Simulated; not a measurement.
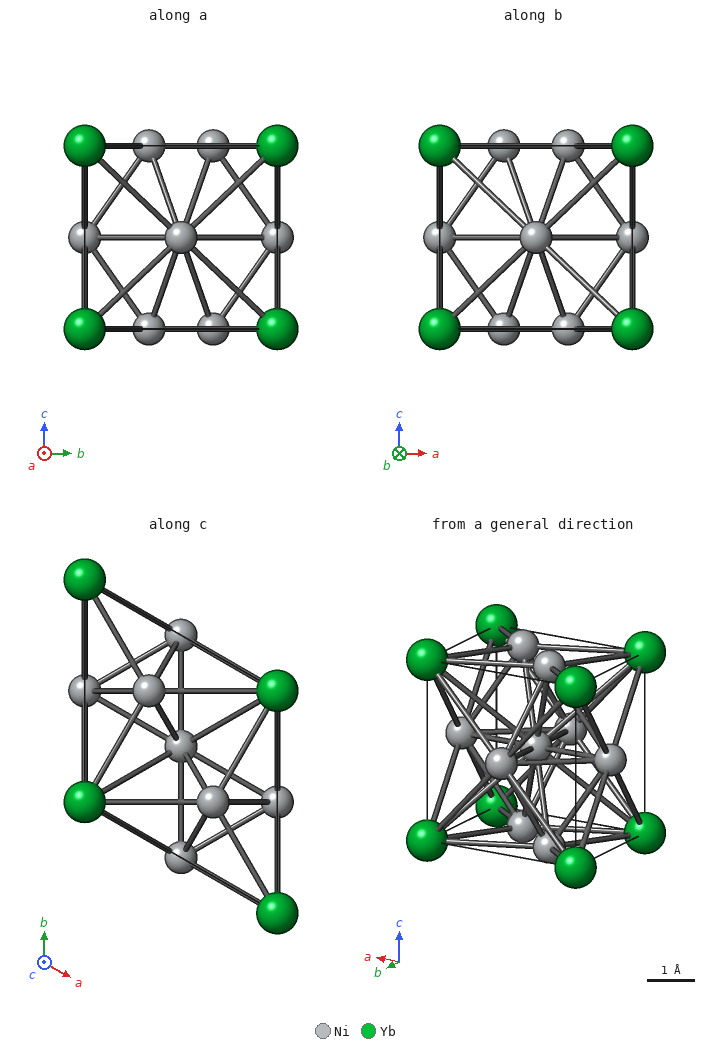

Figure: ball-and-stick view along the a axis, along the b axis, along the c axis and from a general direction. The box is the conventional unit cell; atoms on or close to its faces, edges and corners are drawn wherever they repeat.

Sticks join Ni–Ni up to 2.69 Å, Ni–Yb up to 3.18 Å (cut-off distances).

### Work out the formula from the picture.

YbNi5. The cell holds 1 Yb, 5 Ni, counting shared atoms by their share.

### Which Bravais lattice does it have?

Primitive hexagonal.

### What space-group symmetry does the structure have?

P6/mmm (No. 191), with Ni on 3g, Ni on 2c and Yb on 1a.

### What structure family is shown?

CaCu₅ type.

### Is the bonded network molecular, chain-like, layered or three-dimensional?

The bonds build a three-dimensional framework.

What is drawn is a structure as deposited in the Crystallography Open Database, scaled to 98.9 % of the listed volume; it hasn't been relaxed. The program was used for an electronic-structure calculation on it.

At this level of theory the cell isn't at rest (compressed, at 5 GPa), so its distances can differ from those at equilibrium, the more so the softer the solid.

The run behind this (6 atoms in its input) took 1.7 min on one thread (processor not recorded). The program was a development build.
